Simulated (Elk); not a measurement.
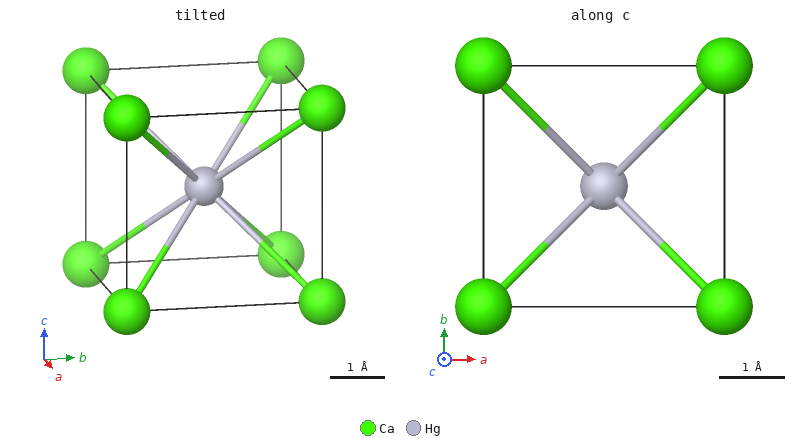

Shown here is a ball-and-stick view of the crystal, taken slightly off an axis and along the c axis. The outline marks the conventional unit cell.

The box has a = 3.75 Å, b = 3.75 Å, c = 3.75 Å, α = 90.00°, β = 90.00°, γ = 90.00°.

> What ratio of elements does the structure have?

CaHg. The cell holds 1 Ca, 1 Hg, counting shared atoms by their share.

> Name the space group.

Pm-3m (No. 221), with Ca on 1a and Hg on 1b.

> What is the name of this structure type?

Caesium chloride (CsCl, B2) type.

> To which atoms is each Hg bonded?

Eight Ca in a cubic arrangement at about 3.3 Å.

The model was built from a structure listed in the Materials Project. Earlier steps of the study may have refined or changed the cell and positions. Elk was used for an electronic-structure calculation on it.

Run time: the Elk run behind this (2 atoms in its input) took 2.7 min (wall time) on one thread of Arm Neoverse N1. Launch command: `OMP_NUM_THREADS=1 elk`. The host was shared with other jobs, which can slow a run.
